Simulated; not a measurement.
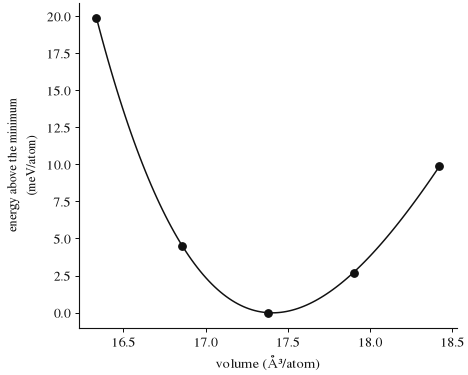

The figure shows the energy above the minimum against volume for Bi₂SO₂, space group Pnnm (No. 58).

Structure:
```xyz
10
Lattice="3.8218 0.0000 0.0000 0.0000 11.9079 0.0000 0.0000 0.0000 3.8187" Properties=species:S:1:pos:R:3 pbc="T T T"
Bi    1.8239   10.2135    1.9094
Bi    1.9979    1.6944    1.9094
Bi    3.7348    7.6484    0.0000
Bi    0.0870    4.2595    0.0000
S     0.0000    0.0000    0.0000
S     1.9109    5.9540    1.9094
O     1.8473    8.9300    0.0000
O     1.9745    2.9779    0.0000
O     3.7582    8.9319    1.9094
O     0.0636    2.9760    1.9094
```

Computed with an electronic-structure code: third-order Birch-Murnaghan fit to density functional energies at scaled volumes of the given relaxed cell, shape and atoms relaxed at each volume (as far as symmetry leaves them free); energies count from the fitted minimum; plane waves with PAW datasets, Γ-centred k mesh. Level: PBEsol, no spin polarisation.

- wave cutoff: 420 eV
- k mesh: 8×4×8
- occupations: Gaussian
- smearing width: 0.02 eV

From this curve and the settings, what does the calculation give for the pressure and gap on the k mesh at the same points?

The pressure falls from 6.59 GPa at volume 16.336 Å³/atom to −2.77 GPa at 18.422 Å³/atom, and changes sign near 17.38 Å³/atom. The gap on the k mesh stays open and runs from 0.744 eV at volume 16.336 Å³/atom to 0.815 eV at 18.422 Å³/atom.

```
volume (Å³/atom)  pressure (GPa)  gap on the k mesh (eV)
          16.336            6.59                   0.744
          16.857            2.97                   0.755
          17.379            0.01                   0.771
          17.900           -1.65                   0.780
          18.422           -2.77                   0.815
```

Caveats: pressure derivative unusual.

Wall time of the runs with 10 atoms in the input, where recorded: PBEsol fixed-volume relaxation (4 runs), 45 to 92 s each on 2 threads of AMD EPYC 9R45 (Zen 5); PBEsol cell relaxation, 8.5 min on 2 threads of Arm Neoverse V1. Launch command: `dft run input.yaml --threads 2 --pin off --max-ram 5120MiB --backend cpu --events-out ev --progress --plain --runs-dir out`. This isn't a like-for-like benchmark. The hosts were shared with other jobs. The program was a development build.
